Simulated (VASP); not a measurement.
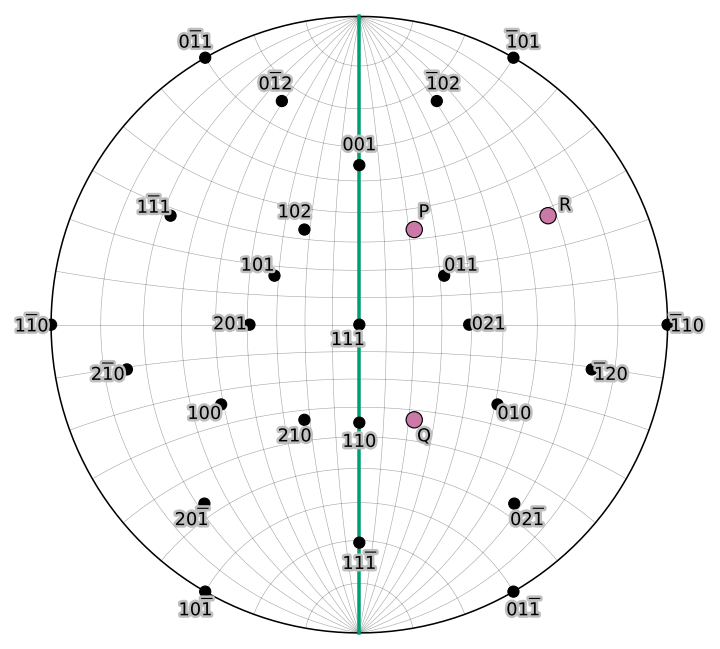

For ScF3, coordinates from a relaxation with VASP Kohn-Sham DFT of a periodic cell, revPBE with D3, VASP PAW PBE potentials, recommended (VASP 6.6.1): stereographic projection of plane normals (upper hemisphere) centred on (1 1 1). Geometry calculated from the standardised cell; symmetry tolerance 0.002 Å.

a = 4.078 Å, b = 4.078 Å, c = 4.078 Å, α = 90.00°, β = 90.00°, γ = 90.00°.

Q: Index the poles marked P, Q, R.

A: P is (0 1 2), 39.2° from the centre; Q is (1 2 0), 39.2° from the centre; R is (−1 1 1), 70.5° from the centre.

Q: Which zone does the coloured great circle trace?

A: The zone [1 −1 0]: its poles satisfy h − k = 0.

Q: What is the angle between the normals of (0 0 1) and (0 1 2), and what are their d_hkl = 1/|g|?

A: 26.6°; d = 4.078 Å and 1.824 Å.

Cost: the revPBE+D3 cell relaxation behind this (4 atoms in its input) needed 47 s of wall time on one MPI rank of Intel Xeon Platinum 8488C (Sapphire Rapids). The command was `mpirun -np 1 vasp_std > vasp.out`. The host was shared with other jobs.
